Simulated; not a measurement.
Start from this file.

```
CELL_PARAMETERS angstrom
2.35170 0.00000 0.00000
0.00000 2.35170 0.00000
0.00000 0.00000 3.61500
ATOMIC_POSITIONS crystal
Cu 0.00000 0.00000 0.00000
Cu 0.50000 0.50000 0.50000
```

Q: Summarise the structure in words.

A: The element is copper. The space group is I4/mmm (No. 139); the lattice is body-centred tetragonal. The cell holds two atoms. Each Cu has twelve Cu in a cuboctahedral arrangement at 2.35 to 2.46 Å. The bonds build a three-dimensional framework.

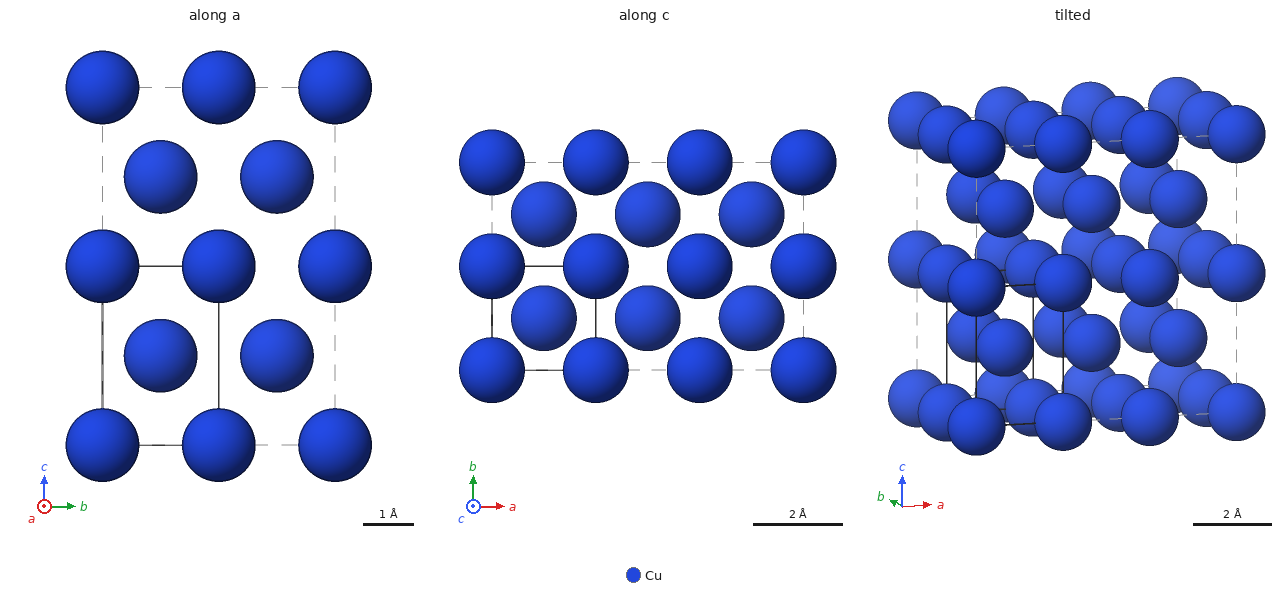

The figure gives a spheres-only picture of the atoms, viewed along the a axis, along the c axis and slightly off an axis. The conventional unit cell (solid box) is repeated to 3×2×2 cells. Colours: copper blue.

The cell started as a structure as deposited in the Crystallography Open Database. The cell was then strained or its atoms displaced on purpose. It went into a calculation with the program.

At this level of theory the run's own cell isn't at rest (compressed, at 29 GPa), so its distances can differ from those at equilibrium, the more so the softer the solid.

The PBEsol single point behind this needed 3.5 s of wall time on one thread of Intel Xeon 6975P-C (Granite Rapids), with a peak memory of 0.45 GiB. Command: `dft run input.yaml --threads 1 --pin off --max-ram 2560MiB --backend cpu --events-out ev --progress --plain --runs-dir out`. The host was shared with other jobs. The program was a development build.
